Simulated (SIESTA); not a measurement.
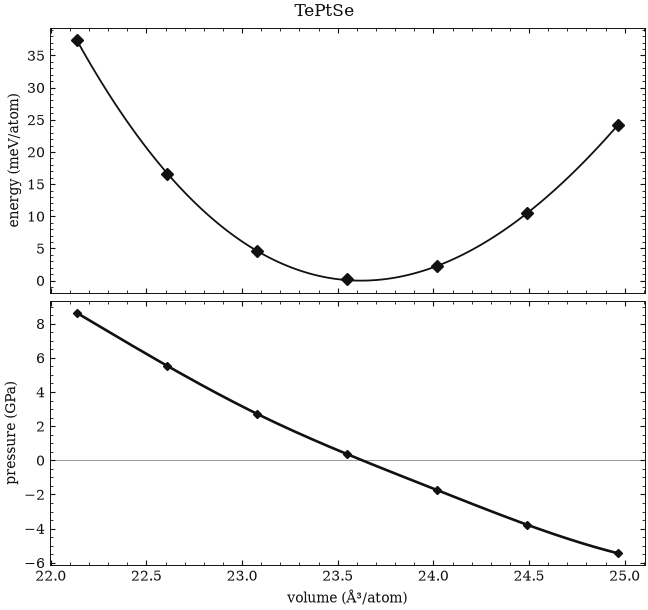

Calculation (SIESTA 5.4.2): DFT in numerical atomic orbitals with pseudopotentials, no spin polarisation; energies at scaled volumes of the given cell, shape and fractions fixed, counted from the fit's minimum, third-order Birch-Murnaghan fit. Level: PBEsol.

```
         setting                                                                     value
          k mesh                                                                     8×8×5
     occupations                                                               Fermi–Dirac
  smearing width                                                                   0.05 eV
      potentials  PseudoDojo 0.4 standard, converted to PSML, two zetas on semicore shells
program settings                                             basis DZP, mesh cutoff 800 Ry
```

Cell as given: a = 3.908 Å, b = 3.908 Å, c = 5.342 Å, α = 90.00°, β = 90.00°, γ = 120.00°; 3 atoms.

Caption: Energy and pressure against volume for TePtSe, space group P3m1 (No. 156).

A third-order Birch–Murnaghan fit gives V0 = 23.62 Å³/atom, B0 = 113 GPa and B′ = 4.8. The energy is 37.34 meV/atom at volume 22.14 Å³/atom and 24.15 meV/atom at 24.96 Å³/atom; the lowest computed point is at volume 23.55 Å³/atom (0.19 meV/atom), in a single well. The pressure falls from 8.63 GPa at volume 22.14 Å³/atom to −5.44 GPa at 24.96 Å³/atom, and changes sign near 23.63 Å³/atom.

Caveats: mulliken charges of long orbitals; short basis over semicore shells; spin-orbit coupling left out, heavy elements; shape and atomic fractions are frozen while scaling, which makes layered, chain and framework solids too stiff.

The PBEsol equation of state behind this (3 atoms in its input) took 12 min on one thread of Intel Xeon Platinum 8259CL (Skylake/Cascade Lake). The host was shared with other jobs.
